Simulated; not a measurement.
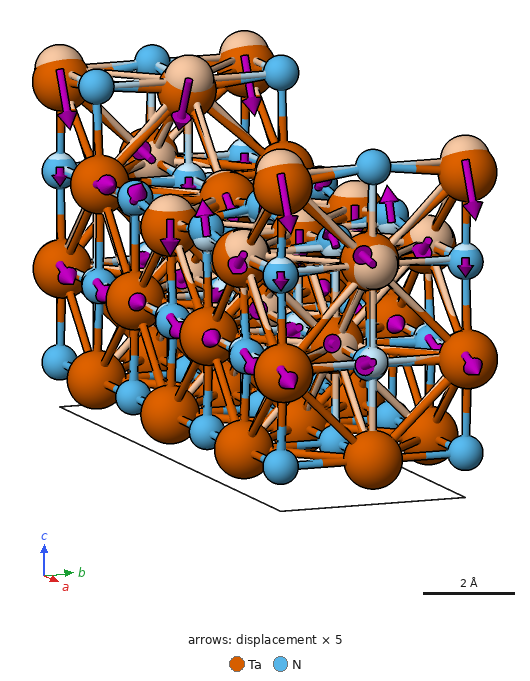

A constrained relaxation of a slab of composition TaN (cut from the Fm-3m phase). The starting structure is drawn faded, the final one solid; purple arrows show the displacements, 5 times their true length.

The picture is a ball-and-stick view of the cell of the calculation, outlined in the plane, without the vacuum, seen slightly off an axis.

Case: stripe over 1 of 3 cells, two steps. 12 atoms are held fixed.

Computed with DFT PBEsol, scalar-relativistic, plane waves, PAW.

Input file:
```yaml
crystal:
  lattice:
    - [13.1270682281, 0.0, 0.0]
    - [0.0, 4.3756894094, 0.0]
    - [0.0, 0.0, 18.5635341141]
  atoms:
    - { symbol: Ta, position: [0.1666666667, 0.0, 0.0808035793] }
    - { symbol: "N", position: [0.0, 0.0, 0.0808035793] }
    - { symbol: Ta, position: [0.1666666667, 0.5, 0.1986607012] }
    - { symbol: "N", position: [0.0, 0.5, 0.1986607012] }
    - { symbol: Ta, position: [0.0, 0.0, 0.1986607012] }
    - { symbol: "N", position: [0.1666666667, 0.0, 0.1986607012] }
    - { symbol: Ta, position: [0.0, 0.5, 0.0808035793] }
    - { symbol: "N", position: [0.1666666667, 0.5, 0.0808035793] }
    - { symbol: Ta, position: [0.5, 0.0, 0.0808035793] }
    - { symbol: "N", position: [0.3333333333, 0.0, 0.0808035793] }
    - { symbol: Ta, position: [0.5, 0.5, 0.1986607012] }
    - { symbol: "N", position: [0.3333333333, 0.5, 0.1986607012] }
    - { symbol: Ta, position: [0.3333333333, 0.0, 0.1986607012] }
    - { symbol: "N", position: [0.5, 0.0, 0.1986607012] }
    - { symbol: Ta, position: [0.3333333333, 0.5, 0.0808035793] }
    - { symbol: "N", position: [0.5, 0.5, 0.0808035793] }
    - { symbol: Ta, position: [0.8333333333, 0.0, 0.0808035793] }
    - { symbol: "N", position: [0.6666666667, 0.0, 0.0808035793] }
    - { symbol: Ta, position: [0.8333333333, 0.5, 0.1986607012] }
    - { symbol: "N", position: [0.6666666667, 0.5, 0.1986607012] }
    - { symbol: Ta, position: [0.6666666667, 0.0, 0.1986607012] }
    - { symbol: "N", position: [0.8333333333, 0.0, 0.1986607012] }
    - { symbol: Ta, position: [0.6666666667, 0.5, 0.0808035793] }
    - { symbol: "N", position: [0.8333333333, 0.5, 0.0808035793] }
    - { symbol: Ta, position: [0.1666666667, 0.0, 0.3165178232] }
    - { symbol: "N", position: [0.0, 0.0, 0.3165178232] }
    - { symbol: Ta, position: [0.0, 0.5, 0.3165178232] }
    - { symbol: "N", position: [0.1666666667, 0.5, 0.3165178232] }
    - { symbol: Ta, position: [0.5, 0.0, 0.3165178232] }
    - { symbol: "N", position: [0.3333333333, 0.0, 0.3165178232] }
    - { symbol: Ta, position: [0.3333333333, 0.5, 0.3165178232] }
    - { symbol: "N", position: [0.5, 0.5, 0.3165178232] }
    - { symbol: Ta, position: [0.8333333333, 0.0, 0.3165178232] }
    - { symbol: "N", position: [0.6666666667, 0.0, 0.3165178232] }
    - { symbol: Ta, position: [0.6666666667, 0.5, 0.3165178232] }
    - { symbol: "N", position: [0.8333333333, 0.5, 0.3165178232] }
    - { symbol: Ta, position: [0.1666666667, 0.5, 0.4343749452] }
    - { symbol: "N", position: [0.0, 0.5, 0.4343749452] }
    - { symbol: Ta, position: [0.0, 0.0, 0.4343749452] }
    - { symbol: "N", position: [0.1666666667, 0.0, 0.4343749452] }
basis:
  ecutwfc: 420
kpoints:
  mp_grid: { grid: [3, 8, 1] }
hamiltonian:
  xc: pbesol
scf:
  occupations: { method: gaussian, width: 0.1 }
output:
  forces: true
  eigenvalues: true
  populations: true
  write_density: true
  write_potential: true
  elf: true
  volumetric_format: npy
relax:
  adjacent_minimum: "off"
  f_tol: 0.02
  max_steps: 45
  constraints: [{ sites: [0, 1, 6, 7, 8, 9, 14, 15, 16, 17, 22, 23] }]
efield:
  axis: 3
  dipole_correction: true
  ramp_width: 0.04
```

Launched with:
```bash
dft run input.yaml --threads 4 --pin off --max-ram 11264MiB --backend cpu --events-out ev --progress --plain --runs-dir out
```

What happened in the run?

After 8 geometry steps the energy has fallen by 2.598 eV per cell of the calculation. Largest force component left free by the constraints: 3 eV/Å at the start, 0.013 eV/Å at the end. The largest moves, 0.28 Å, are those of Ta37 and Ta39. Ta37 goes at 26° to the normal (−c side). By element the largest moves are Ta 0.28 Å, N 0.20 Å. The lattice vectors keep their values. Among the contacts that change: Ta25–Ta27 3.094 → 3.395 Å, Ta11–Ta31 3.094 → 2.845 Å, Ta3–Ta5 3.094 → 2.870 Å, Ta3–Ta13 3.094 → 3.300 Å. Bond angles that change, for instance: Ta3–N6–Ta3 180.0° → 162.2°, Ta13–N12–Ta13 180.0° → 163.6°, Ta39–N38–Ta39 180.0° → 165.4°.

Cost: a run of the PBEsol relaxation behind this (40 atoms in its input) needed 15 min (wall time) on 4 threads of Intel Xeon Platinum 8259CL (Skylake/Cascade Lake), with a peak memory of 4.9 GiB. The host was shared, and the program was a development build.
